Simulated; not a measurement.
System: ZnO.

```xyz
32
Lattice="6.5588 0.0000 0.0000 -3.2794 -5.6801 0.0000 0.0000 0.0000 -10.5864" Properties=species:S:1:pos:R:3 pbc="T T T"
Zn    0.0000   -1.8933   -2.6434
Zn    0.0000   -1.8933   -7.9366
Zn    3.2794   -1.8933   -2.6434
Zn    3.2794   -1.8933   -7.9366
Zn   -1.6397   -4.7334   -2.6434
Zn   -1.6397   -4.7334   -7.9366
Zn    1.6397   -4.7334   -2.6434
Zn    1.6397   -4.7334   -7.9366
Zn    4.9190   -0.9467   -5.2900
Zn    4.9190   -0.9467  -10.5832
Zn    1.6397   -0.9467   -5.2900
Zn    1.6397   -0.9467  -10.5832
Zn    3.2794   -3.7867   -5.2900
Zn    3.2794   -3.7867  -10.5832
Zn    0.0000   -3.7867   -5.2900
Zn    0.0000   -3.7867  -10.5832
O     0.0000   -1.8933   -0.6368
O     0.0000   -1.8933   -5.9299
O     3.2794   -1.8933   -0.6368
O     3.2794   -1.8933   -5.9299
O    -1.6397   -4.7334   -0.6368
O    -1.6397   -4.7334   -5.9299
O     1.6397   -4.7334   -0.6368
O     1.6397   -4.7334   -5.9299
O     4.9190   -0.9467   -3.2834
O     4.9190   -0.9467   -8.5765
O     1.6397   -0.9467   -3.2834
O     1.6397   -0.9467   -8.5765
O     3.2794   -3.7867   -3.2834
O     3.2794   -3.7867   -8.5765
O     0.0000   -3.7867   -3.2834
O     0.0000   -3.7867   -8.5765
```

Space group P6₃mc; a cell that goes back to a database of computed crystals (as listed there, or changed since), not necessarily the ambient phase.

Computed with DFT PBE, scalar-relativistic, plane waves, PAW.

What can the converged valence pseudo-density and electron localisation function tell about the bonding?

Answer. Zn–O (2.01 Å): ρ is about 0.54 e/Å³ halfway; the ELF peaks at about 0.85 in the valence shell of O, 0.6 Å from its nucleus, and is about 0.25 at the midpoint (no localised pair shows between them).

Metal or insulator at this level of theory?

Answer. It is gapped, with a Kohn–Sham gap of 1.2 eV on the k-point mesh (the band edges may lie off the mesh, which would make the gap smaller).

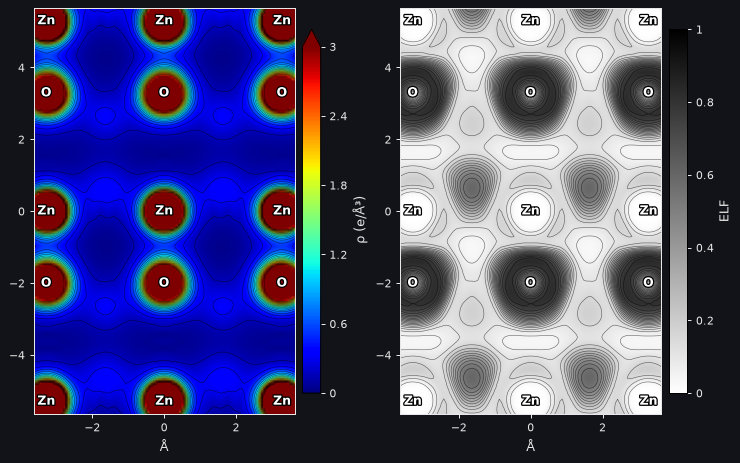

Computed valence pseudo-density and electron localisation function on the (100) plane of the calculation cell, in this order. Atoms just off the plane (Zn, 0.9 Å away and O, 0.9 Å away) can leave unmarked features too.

In a PAW calculation such maps are meaningful between the atoms, not at the nuclei.

The PBE single point behind this (32 atoms in its input) took 4.9 s (wall time) on 8 threads of Arm Neoverse V2, with a peak memory of 1.2 GiB. Command: `dft run input.yaml --threads 8 --pin off --max-ram 14336MiB --backend cpu --events-out ev --progress --plain --runs-dir out`. The host was shared, so the time is rough. The program was a development build.
